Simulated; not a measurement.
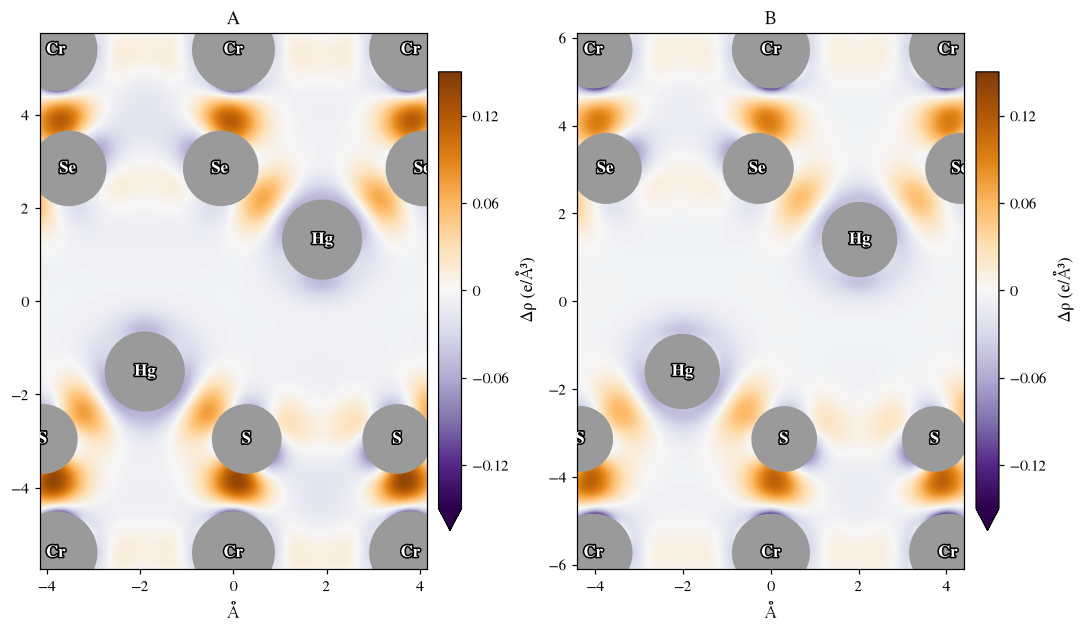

Cr₂HgSe₃S: deformation density on the (010) plane of the conventional cell at two volumes, with the same fractional coordinates and one colour scale. Grey discs cover the cores.

Space group Imm2; spin-polarised. The cell comes from a database of computed structures, not from a measurement.

Level of theory: DFT PBEsol, scalar-relativistic, plane waves, PAW.

Q: How do the two volumes compare, and how does the bonding charge respond?

A: B is the larger cell: B has 120 % of the volume of A.
- From A to B, Cr–S goes from 2.45 to 2.61 Å, and Δρ at its midpoint from +0.1 to +0.08 e/Å³.
- From A to B, Cr–Se goes from 2.54 to 2.69 Å, and Δρ at its midpoint from +0.1 to +0.08 e/Å³.
- From A to B, Hg–S goes from 2.62 to 2.79 Å, and Δρ at its midpoint from +0.042 to +0.036 e/Å³.
- The pressure is −4 GPa in A and −11 GPa in B.
- Bader charges in A: Cr +1.15, Hg +0.33 to +0.44, Se −0.63 and S −0.80 e; in B: Cr +1.17, Hg +0.36 to +0.45, Se −0.65 and S −0.80 e.
- The rearranged charge is 0.20 e an atom in A and 0.20 e in B.
- The net moment is 11.99 μB a cell in A and 11.99 μB in B.
- The scaled cell isn't relaxed: forces reach 0.7 eV/Å.

Run times: 8 min (base cell) and 9.9 min (scaled cell), on 4 threads of Arm Neoverse N1, with other jobs on the host.
